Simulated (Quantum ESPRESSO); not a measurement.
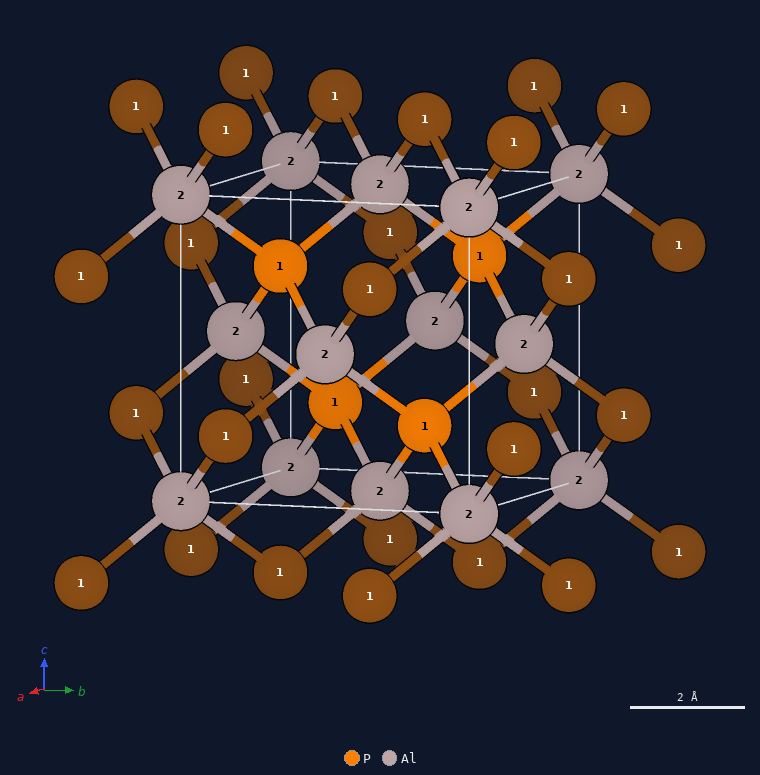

The structure (ball-and-stick view of the cell 4 times as large as that of the calculation, set on its symmetry axes, seen slightly off an axis; neighbours outside the cell are drawn fainter; atoms are numbered from 1 in the order of the input). An atom can appear more than once, as a periodic image.

Run report: AlP, relaxation of cell and atoms (part 1 of 3)

AlP (F-43m, 2 atoms in the cell), computed with Kohn-Sham DFT of a periodic cell, PBE, SSSP 1.3 efficiency PBE, no spin polarisation (Quantum ESPRESSO 7.5).

The structure derives from an entry of the Crystallography Open Database.

Log:
```
This program is part of the open-source Quantum ESPRESSO suite
     for quantum simulation of materials; please cite
         "P. Giannozzi et al., J. Phys.:Condens. Matter 21 395502 (2009);
         "P. Giannozzi et al., J. Phys.:Condens. Matter 29 465901 (2017);
         "P. Giannozzi et al., J. Chem. Phys. 152 154105 (2020);
          URL
     in publications or presentations arising from this work. More details at

     file Al.pbe-n-kjpaw_psl.1.0.0.UPF: wavefunction(s)  3S 3P renormalized
     Message from routine setup:
     using ibrav=0 with symmetry is DISCOURAGED, use correct ibrav instead

     G-vector sticks info
     --------------------
     sticks:   dense  smooth     PW     G-vecs:    dense   smooth      PW
     Sum        1843     925    283                52393    18499    3119

     Using Slab Decomposition

     bravais-lattice index     =            0
     lattice parameter (alat)  =       7.2838  a.u.
     unit-cell volume          =     273.2531 (a.u.)^3
     number of atoms/cell      =            2
     number of atomic types    =            2
     number of electrons       =         8.00
     number of Kohn-Sham states=            9
     kinetic-energy cutoff     =      63.0000  Ry
     charge density cutoff     =     506.0000  Ry
     scf convergence threshold =      4.0E-10
     mixing beta               =       0.5000
     number of iterations used =            8  plain     mixing
     energy convergence thresh.=      1.0E-05
     force convergence thresh. =      4.0E-04
     press convergence thresh. =      3.0E-01
     Exchange-correlation= SLA  PW   PBX  PBC
                           (   1   4   3   4   0   0   0)
     nstep                     =           40

     celldm(1)=   7.283834  celldm(2)=   0.000000  celldm(3)=   0.000000
     celldm(4)=   0.000000  celldm(5)=   0.000000  celldm(6)=   0.000000

     crystal axes: (cart. coord. in units of alat)
               a(1) = (   0.000000   0.707107   0.707107 )
               a(2) = (   0.707107   0.000000   0.707107 )
               a(3) = (   0.707107   0.707107   0.000000 )

     reciprocal axes: (cart. coord. in units 2 pi/alat)
               b(1) = ( -0.707107  0.707107  0.707107 )
               b(2) = (  0.707107 -0.707107  0.707107 )
               b(3) = (  0.707107  0.707107 -0.707107 )

     PseudoPot. # 1 for P  read from file:
     P.pbe-n-rrkjus_psl.1.0.0.UPF
     Pseudo is Ultrasoft + core correction, Zval =  5.0
     Generated using "atomic" code by A. Dal Corso  v.5.1
     Using radial grid of 1147 points,  6 beta functions with:
                l(1) =   0
                l(2) =   0
                l(3) =   1
                l(4) =   1
                l(5) =   2
                l(6) =   2
     Q(r) pseudized with 0 coefficients

     PseudoPot. # 2 for Al read from file:
     Al.pbe-n-kjpaw_psl.1.0.0.UPF
     Pseudo is Projector augmented-wave + core cor, Zval =  3.0
     Generated using "atomic" code by A. Dal Corso  v.5.1
     Shape of augmentation charge: PSQ
     Using radial grid of 1135 points,  6 beta functions with:
                l(1) =   0
                l(2) =   0
                l(3) =   1
                l(4) =   1
                l(5) =   2
                l(6) =   2
     Q(r) pseudized with 0 coefficients

     atomic species   valence    mass     pseudopotential
     P                 5.00    30.97380     P ( 1.00)
     Al                3.00    26.98150     Al( 1.00)

     24 Sym. Ops. (no inversion) found

   Cartesian axes

     site n.     atom                  positions (alat units)
         1        P      tau(   1) = (   1.0606602   1.0606602   1.0606602  )
         2        Al     tau(   2) = (   0.0000000   0.0000000   0.0000000  )

     number of k points=    29  Fermi-Dirac smearing, width (Ry)=  0.0037
                       cart. coord. in units 2pi/alat
        k(    1) = (   0.0000000   0.0000000   0.0000000), wk =   0.0039062
        k(    2) = (   0.0883883   0.0883883  -0.0883883), wk =   0.0312500
        k(    3) = (   0.1767767   0.1767767  -0.1767767), wk =   0.0312500
        k(    4) = (   0.2651650   0.2651650  -0.2651650), wk =   0.0312500
        k(    5) = (  -0.3535534  -0.3535534   0.3535534), wk =   0.0156250
        k(    6) = (   0.1767767   0.0000000   0.0000000), wk =   0.0234375
        k(    7) = (   0.2651650   0.0883883  -0.0883883), wk =   0.0937500
        k(    8) = (   0.3535534   0.1767767  -0.1767767), wk =   0.0937500
        k(    9) = (  -0.2651650  -0.4419417   0.4419417), wk =   0.0937500
        k(   10) = (  -0.1767767  -0.3535534   0.3535534), wk =   0.0937500
        k(   11) = (  -0.0883883  -0.2651650   0.2651650), wk =   0.0937500
        k(   12) = (   0.0000000  -0.1767767   0.1767767), wk =   0.0468750
        k(   13) = (   0.3535534   0.0000000   0.0000000), wk =   0.0234375
        k(   14) = (   0.4419417   0.0883883  -0.0883883), wk =   0.0937500
        k(   15) = (  -0.1767767  -0.5303301   0.5303301), wk =   0.0937500
        k(   16) = (  -0.0883883  -0.4419417   0.4419417), wk =   0.0937500
        k(   17) = (   0.0000000  -0.3535534   0.3535534), wk =   0.0468750
        k(   18) = (   0.5303301  -0.0000000   0.0000000), wk =   0.0234375
        k(   19) = (  -0.0883883  -0.6187184   0.6187184), wk =   0.0937500
        k(   20) = (   0.0000000  -0.5303301   0.5303301), wk =   0.0468750
        k(   21) = (  -0.7071068   0.0000000   0.0000000), wk =   0.0117188
        k(   22) = (   0.3535534   0.1767767   0.0000000), wk =   0.0937500
        k(   23) = (  -0.2651650  -0.4419417   0.6187184), wk =   0.1875000
        k(   24) = (  -0.1767767  -0.3535534   0.5303301), wk =   0.0937500
        k(   25) = (  -0.1767767  -0.5303301   0.7071068), wk =   0.0937500
        k(   26) = (  -0.0883883  -0.4419417   0.6187184), wk =   0.1875000
        k(   27) = (   0.0000000  -0.3535534   0.5303301), wk =   0.0937500
        k(   28) = (  -0.7071068   0.1767767  -0.0000000), wk =   0.0468750
        k(   29) = (  -0.7071068   0.3535534   0.0000000), wk =   0.0234375

     Dense  grid:    52393 G-vectors     FFT dimensions: (  54,  54,  54)

     Smooth grid:    18499 G-vectors     FFT dimensions: (  40,  40,  40)

     Initial potential from superposition of free atoms

     starting charge       7.9975, renormalised to       8.0000
     Starting wfcs are    8 randomized atomic wfcs +    1 random wfcs

     Self-consistent Calculation

     iteration #  1     ecut=    63.00 Ry     beta= 0.50
     Davidson diagonalization with overlap
     ethr =  1.00E-02,  avg # of iterations =  6.3

     total energy              =     -53.62622117 Ry
     estimated scf accuracy    <       0.09201448 Ry

     iteration #  2     ecut=    63.00 Ry     beta= 0.50
     Davidson diagonalization with overlap
     ethr =  1.15E-03,  avg # of iterations =  1.7

     total energy              =     -53.63895340 Ry
     estimated scf accuracy    <       0.00722853 Ry

     iteration #  3     ecut=    63.00 Ry     beta= 0.50
     Davidson diagonalization with overlap
     ethr =  9.04E-05,  avg # of iterations =  4.2

     total energy              =     -53.63927949 Ry
     estimated scf accuracy    <       0.00135518 Ry

     iteration #  4     ecut=    63.00 Ry     beta= 0.50
     Davidson diagonalization with overlap
     ethr =  1.69E-05,  avg # of iterations =  2.7

     total energy              =     -53.63934521 Ry
     estimated scf accuracy    <       0.00001504 Ry

     iteration #  5     ecut=    63.00 Ry     beta= 0.50
     Davidson diagonalization with overlap
     ethr =  1.88E-07,  avg # of iterations =  4.1

     total energy              =     -53.63934937 Ry
     estimated scf accuracy    <       0.00000420 Ry

     iteration #  6     ecut=    63.00 Ry     beta= 0.50
     Davidson diagonalization with overlap
     ethr =  5.25E-08,  avg # of iterations =  1.2

     total energy              =     -53.63934995 Ry
     estimated scf accuracy    <       0.00000008 Ry

     iteration #  7     ecut=    63.00 Ry     beta= 0.50
     Davidson diagonalization with overlap
     ethr =  1.06E-09,  avg # of iterations =  2.8

     total energy              =     -53.63934997 Ry
     estimated scf accuracy    <       0.00000007 Ry

     iteration #  8     ecut=    63.00 Ry     beta= 0.50
     Davidson diagonalization with overlap
     ethr =  8.21E-10,  avg # of iterations =  1.1

     total energy              =     -53.63934998 Ry
     estimated scf accuracy    <          8.0E-10 Ry

     iteration #  9     ecut=    63.00 Ry     beta= 0.50
     Davidson diagonalization with overlap
     ethr =  1.00E-11,  avg # of iterations =  3.7

     total energy              =     -53.63934998 Ry
     estimated scf accuracy    <          4.0E-10 Ry

     iteration # 10     ecut=    63.00 Ry     beta= 0.50
     Davidson diagonalization with overlap
     ethr =  5.03E-12,  avg # of iterations =  2.0

     End of self-consistent calculation

          k = 0.0000 0.0000 0.0000 (  2277 PWs)   bands (ev):

    -6.4747   5.0597   5.0597   5.0597   8.4050   9.6279   9.6279   9.6279
    13.8783

          k = 0.0884 0.0884-0.0884 (  2304 PWs)   bands (ev):

    -6.3013   3.8352   4.9109   4.9109   8.8016   9.9123   9.9123  10.1736
    13.3949

          k = 0.1768 0.1768-0.1768 (  2304 PWs)   bands (ev):

    -5.8130   1.8773   4.6154   4.6154   8.4085  10.2161  10.2161  12.0283
    13.3793

          k = 0.2652 0.2652-0.2652 (  2319 PWs)   bands (ev):

    -5.1559   0.2263   4.3792   4.3792   8.0302  10.0228  10.0228  13.2559
    14.7748

          k =-0.3536-0.3536 0.3536 (  2332 PWs)   bands (ev):

    -4.7826  -0.4907   4.2936   4.2936   7.8941   9.8787   9.8787  13.3546
    16.9510

          k = 0.1768 0.0000 0.0000 (  2305 PWs)   bands (ev):

    -6.2431   3.9502   4.5851   4.5851   9.0147   9.4960  10.4182  10.4182
    12.4918

          k = 0.2652 0.0884-0.0884 (  2299 PWs)   bands (ev):

    -5.8573   2.4395   4.2153   4.2864   8.7987   9.8691  10.8458  11.0099
    12.9338

          k = 0.3536 0.1768-0.1768 (  2305 PWs)   bands (ev):

    -5.2402   0.7694   3.8423   4.0057   8.5799   9.9659  10.9048  11.5217
    14.6496

          k =-0.2652-0.4419 0.4419 (  2312 PWs)   bands (ev):

    -4.7148  -0.2781   3.4705   4.0235   8.4861   9.7641  10.5343  13.1771
    15.1035

          k =-0.1768-0.3536 0.3536 (  2314 PWs)   bands (ev):

    -4.8461  -0.0357   3.3194   4.2534   8.6538   9.8682  10.3690  13.3211
    14.3206

          k =-0.0884-0.2652 0.2652 (  2312 PWs)   bands (ev):

    -5.4631   1.2917   3.4677   4.6113   9.0229  10.1946  10.3757  11.8697
    12.6710

          k = 0.0000-0.1768 0.1768 (  2301 PWs)   bands (ev):

    -6.0214   2.8709   4.0459   4.9151   9.3385   9.7922  10.0621  11.1144
    12.4876

          k = 0.3536 0.0000 0.0000 (  2293 PWs)   bands (ev):

    -5.5852   2.1679   3.7647   3.7647   7.9271   9.1518  12.1584  12.1584
    13.0888

          k = 0.4419 0.0884-0.0884 (  2318 PWs)   bands (ev):

    -5.0625   1.0796   3.1580   3.5007   7.8190   9.0533  12.1461  12.5716
    15.1853

          k =-0.1768-0.5303 0.5303 (  2315 PWs)   bands (ev):

    -4.5175   0.1447   2.3857   3.5042   7.8538  10.3784  11.9822  12.1919
    15.9255

          k =-0.0884-0.4419 0.4419 (  2315 PWs)   bands (ev):

    -4.4316   0.0404   1.9516   3.7707   8.1882  11.2327  11.7827  12.7460
    14.2504

          k = 0.0000-0.3536 0.3536 (  2305 PWs)   bands (ev):

    -4.9053   0.7063   2.2177   4.2149   8.8397  11.1731  11.2762  11.6957
    12.6869

          k = 0.5303-0.0000 0.0000 (  2321 PWs)   bands (ev):

    -4.6709   0.5377   3.1605   3.1605   7.0110   7.9257  14.2549  14.2549
    15.5814

          k =-0.0884-0.6187 0.6187 (  2313 PWs)   bands (ev):

    -4.2537   0.0062   2.4595   3.0950   7.1063   8.3485  14.3616  14.3992
    16.4233

          k = 0.0000-0.5303 0.5303 (  2319 PWs)   bands (ev):

    -4.1452   0.0222   1.6204   3.3188   7.4922  10.1835  13.5414  13.8226
    14.4649

          k =-0.7071 0.0000 0.0000 (  2298 PWs)   bands (ev):

    -4.1142  -0.2647   2.9465   2.9465   6.6300   7.5283  16.1720  16.1720
    17.1783

          k = 0.3536 0.1768 0.0000 (  2315 PWs)   bands (ev):

    -5.3994   1.5554   3.1548   4.1424   8.9223   9.9117  10.5132  11.8888
    13.4256

          k =-0.2652-0.4419 0.6187 (  2308 PWs)   bands (ev):

    -4.7973   0.4366   2.5881   3.7568   9.0211   9.8697  11.1141  12.1835
    14.5586

          k =-0.1768-0.3536 0.5303 (  2310 PWs)   bands (ev):

    -4.4670  -0.1280   2.4540   3.5681   9.0170   9.6041  11.9653  12.7798
    14.0810

          k =-0.1768-0.5303 0.7071 (  2297 PWs)   bands (ev):

    -4.5653   0.4448   2.5438   3.0597   8.0601   8.9774  11.9477  14.1984
    15.2797

          k =-0.0884-0.4419 0.6187 (  2301 PWs)   bands (ev):

    -4.2051   0.0949   1.8574   2.8910   8.4534  10.3213  11.5809  13.4602
    14.6526

          k = 0.0000-0.3536 0.5303 (  2308 PWs)   bands (ev):

    -4.3305   0.2306   1.7029   3.2181   8.9168  10.7028  11.3169  13.0322
    14.1804

          k =-0.7071 0.1768-0.0000 (  2302 PWs)   bands (ev):

    -4.0894  -0.0977   2.3959   2.5436   7.7128   8.6538  13.7362  14.1038
    16.3245

          k =-0.7071 0.3536 0.0000 (  2328 PWs)   bands (ev):

    -4.0640   0.1296   1.8693   2.2303   9.3855  11.0230  11.2076  11.4581
    16.3855

     the Fermi energy is     5.8543 ev

!    total energy              =     -53.63934998 Ry
     estimated scf accuracy    <          8.3E-11 Ry
     smearing contrib. (-TS)   =      -0.00000000 Ry
     internal energy E=F+TS    =     -53.63934998 Ry

     The total energy is F=E-TS. E is the sum of the following terms:
     one-electron contribution =       3.66644120 Ry
     hartree contribution      =       1.83984777 Ry
     xc contribution           =      -6.99407129 Ry
     ewald contribution        =     -17.46871052 Ry
     one-center paw contrib.   =     -34.68285714 Ry

     convergence has been achieved in  10 iterations

     Forces acting on atoms (cartesian axes, Ry/au):

     atom    1 type  1   force =    -0.00000000    0.00000000    0.00000000
     atom    2 type  2   force =    -0.00000000   -0.00000000    0.00000000

     Total force =     0.000000     Total SCF correction =     0.000000

     Computing stress (Cartesian axis) and pressure

          total   stress  (Ry/bohr**3)                   (kbar)     P=       27.59
   0.00018753   0.00000000   0.00000000           27.59        0.00        0.00
   0.00000000   0.00018753  -0.00000000            0.00       27.59       -0.00
   0.00000000  -0.00000000   0.00018753            0.00       -0.00       27.59

     BFGS Geometry Optimization
     Energy error            =      5.4E-05 Ry
     Gradient error          =      8.7E-33 Ry/Bohr
     Cell gradient error     =      7.6E+00 kbar

     number of scf cycles    =   1
     number of bfgs steps    =   0

     enthalpy           new  =     -53.6021992434 Ry

     new trust radius        =       0.0042629182 bohr
     new conv_thr            =       0.0000000004 Ry

     new unit-cell volume =    274.31151 a.u.^3 (    40.64877 Ang^3 )
     density =      2.36753 g/cm^3

CELL_PARAMETERS (angstrom)
   0.000000000   2.729014314   2.729014314
   2.729014314   0.000000000   2.729014314
   2.729014314   2.729014314   0.000000000

ATOMIC_POSITIONS (crystal)
P                0.7500000000        0.7500000000        0.7500000000
Al               0.0000000000        0.0000000000       -0.0000000000

     NEW-OLD atomic charge density approx. for the potential
     New effective cutoffs (rho, wfc):  504.70   62.83

     Self-consistent Calculation

     iteration #  1     ecut=    63.00 Ry     beta= 0.50
     Davidson diagonalization with overlap
     ethr =  1.00E-06,  avg # of iterations =  2.0

     Threshold (ethr) on eigenvalues was too large:
     Diagonalizing with lowered threshold

     Davidson diagonalization with overlap
     ethr =  6.62E-09,  avg # of iterations =  3.8

     total energy              =     -53.63953540 Ry
     estimated scf accuracy    <       0.00000037 Ry

     iteration #  2     ecut=    63.00 Ry     beta= 0.50
     Davidson diagonalization with overlap
     ethr =  4.60E-09,  avg # of iterations =  1.0

     total energy              =     -53.63953539 Ry
     estimated scf accuracy    <       0.00000006 Ry

     iteration #  3     ecut=    63.00 Ry     beta= 0.50
     Davidson diagonalization with overlap
     ethr =  7.84E-10,  avg # of iterations =  1.1

     total energy              =     -53.63953540 Ry
     estimated scf accuracy    <          1.5E-09 Ry

     iteration #  4     ecut=    63.00 Ry     beta= 0.50
     Davidson diagonalization with overlap
     ethr =  1.93E-11,  avg # of iterations =  3.1

     End of self-consistent calculation

          k = 0.0000 0.0000 0.0000 (  2277 PWs)   bands (ev):

    -6.4895   5.0226   5.0226   5.0226   8.3349   9.5853   9.5853   9.5853
    13.8368

          k = 0.0883 0.0883-0.0883 (  2304 PWs)   bands (ev):

    -6.3169   3.7994   4.8743   4.8743   8.7419   9.8687   9.8687  10.1200
    13.3548

          k = 0.1765 0.1765-0.1765 (  2304 PWs)   bands (ev):

    -5.8309   1.8472   4.5798   4.5798   8.3557  10.1733  10.1733  11.9660
    13.3377

          k = 0.2648 0.2648-0.2648 (  2319 PWs)   bands (ev):

    -5.1775   0.2027   4.3442   4.3442   7.9784   9.9834   9.9834  13.2026
    14.7272

          k =-0.3531-0.3531 0.3531 (  2332 PWs)   bands (ev):

    -4.8070  -0.5105   4.2587   4.2587   7.8425   9.8405   9.8405  13.3069
    16.8800

          k = 0.1765 0.0000 0.0000 (  2305 PWs)   bands (ev):

    -6.2590   3.9119   4.5501   4.5501   8.9733   9.4288  10.3725  10.3725
    12.4524

          k = 0.2648 0.0883-0.0883 (  2299 PWs)   bands (ev):

    -5.8750   2.4062   4.1817   4.2515   8.7552   9.8123  10.8045  10.9631
    12.8793

          k = 0.3531 0.1765-0.1765 (  2305 PWs)   bands (ev):

    -5.2612   0.7429   3.8086   3.9726   8.5342   9.9202  10.8614  11.4745
    14.5924

          k =-0.2648-0.4414 0.4414 (  2312 PWs)   bands (ev):

    -4.7394  -0.2993   3.4381   3.9900   8.4391   9.7221  10.4936  13.1239
    15.0529

          k =-0.1765-0.3531 0.3531 (  2314 PWs)   bands (ev):

    -4.8698  -0.0582   3.2878   4.2188   8.6041   9.8277  10.3287  13.2648
    14.2736

          k =-0.0883-0.2648 0.2648 (  2312 PWs)   bands (ev):

    -5.4828   1.2629   3.4365   4.5753   8.9702  10.1524  10.3328  11.8145
    12.6313

          k = 0.0000-0.1765 0.1765 (  2301 PWs)   bands (ev):

    -6.0383   2.8364   4.0132   4.8781   9.2795   9.7476  10.0181  11.0620
    12.4504
```

The PBE cell relaxation behind this (2 atoms in its input) took 98 s of wall time on one thread of Arm Neoverse V1. The command was `OMP_NUM_THREADS=1 pw.x -in pw.in > pw.out`. The host was shared, so the time is rough.
